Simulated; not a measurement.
Consider this structure.

```
Te Mo
1.0
     3.49418    0.00000    0.00000
    -1.74709    3.02605    0.00000
     0.00000    0.00000   13.44540
Te Mo
4 2
Direct
  0.33333 0.66667 0.61635
  0.66667 0.33333 0.11635
  0.66667 0.33333 0.38365
  0.33333 0.66667 0.88365
  0.33333 0.66667 0.25000
  0.66667 0.33333 0.75000
```

Q: Summarise the structure in words.

A: Composition: Te$_{2}$Mo. The structure has P6_3/mmc (No. 194) symmetry and a primitive hexagonal lattice. Type of structure: 2H molybdenite (MoS₂) type. It has 6 atoms to the cell (4 Te, 2 Mo). Around each Te lie three Mo in a trigonal pyramidal arrangement at 2.70 Å. Each Mo atom is coordinated by six Te in a trigonal prismatic arrangement at 2.70 Å. The contacts within bonding distance build Te2Mo layers parallel to (001).

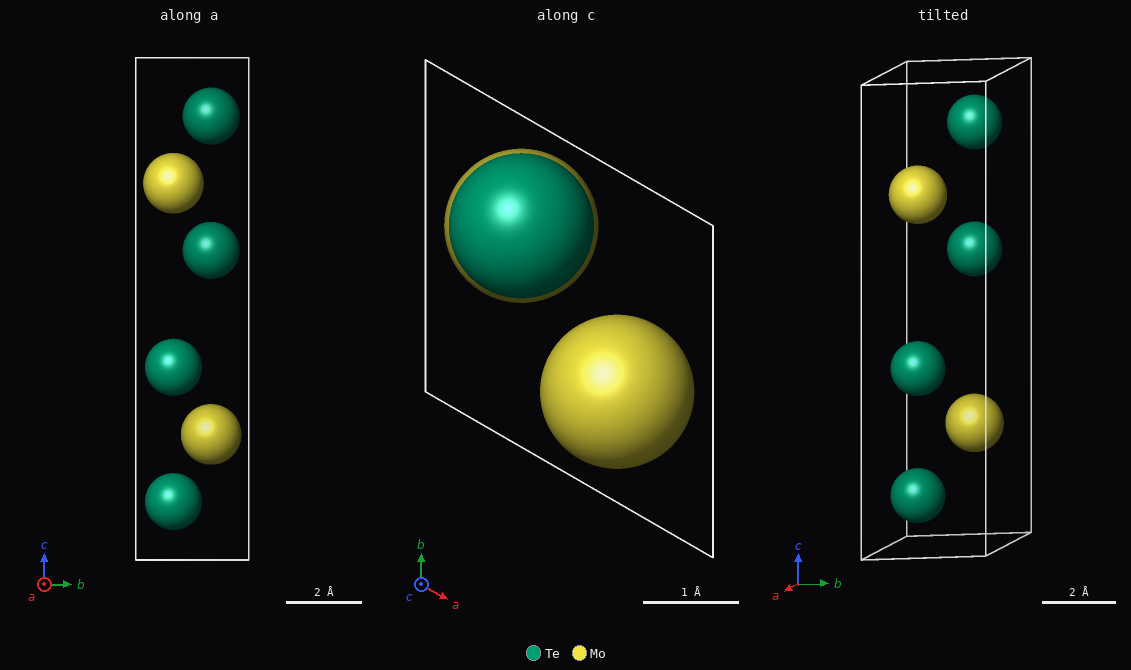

Figure: spheres-only view along the a axis, along the c axis and slightly off an axis. The wireframe shows the conventional unit cell. Colours: tellurium teal, molybdenum yellow.

The initial geometry was a structure listed in the Materials Project. Later steps of the study changed the cell or its atoms. The atoms were relaxed in a fixed cell with the program, DFT PBEsol, scalar-relativistic, plane waves, PAW.

Cost: the PBEsol relaxation behind this (6 atoms in its input) needed 56 s of wall time on one thread of Intel Xeon Platinum 8488C (Sapphire Rapids), with a peak memory of 0.6 GiB. The command was `dft run input.yaml --threads 1 --pin off --max-ram 2560MiB --backend cpu --events-out ev --progress --plain --runs-dir out`. The host was shared, and the program was a development build.
